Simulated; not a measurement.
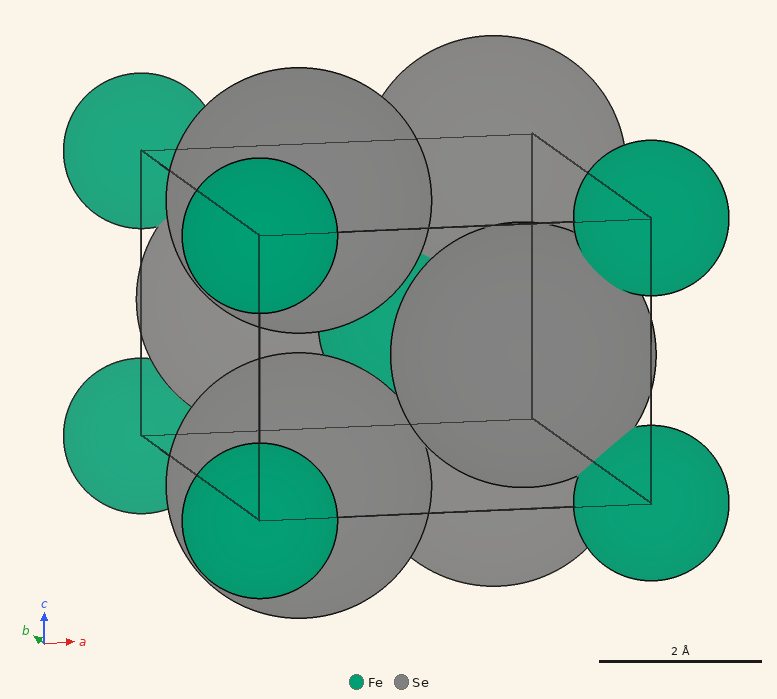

The crystal in a space-filling representation, seen slightly off an axis. The wireframe shows the conventional unit cell.

FeSe2, space group Pnnm (No. 58), a = 4.989 Å, b = 6.008 Å, c = 3.583 Å, α = 90.00°, β = 90.00°, γ = 90.00°. The model was built from a structure listed in the Materials Project. The cell was then strained or its atoms displaced on purpose. The program was used for an electronic-structure calculation on it.

This one geometry was computed with an electronic-structure code (DFT, plane waves, PAW) at three levels of theory: PBE, r2SCAN and HSE06. It was relaxed with r2SCAN and then strained.

How does the band gap change with the level of theory?

Answer. PBE: a gap of 0.14 eV, indirect; r2SCAN: a gap of 0.59 eV, indirect; HSE06: a gap of 1.48 eV, indirect.

Collect the results in a table.

Answer.
| level | cutoff (eV) | k-mesh of the run's cell | gap (eV) | pressure (GPa) |
| --- | --- | --- | --- | --- |
| PBE | 420 | 6×4×8 | 0.14 | -7.2 |
| r2SCAN | 500 | 6×4×8 | 0.59 | -8.6 |
| HSE06 | 420 | 4×4×4 | 1.48 | -8.4 |

Gaps are taken on the k-mesh or band path of each run.

Wall times with 6 atoms in the input: PBE single point, 7.4 s; r2SCAN single point, 20 s; HSE06 single point, 2.8 min. They ran on 4 threads of Arm Neoverse V1. The times give a sense of scale, and aren't a controlled comparison. The hosts were shared, so the times are rough. The program was a development build.
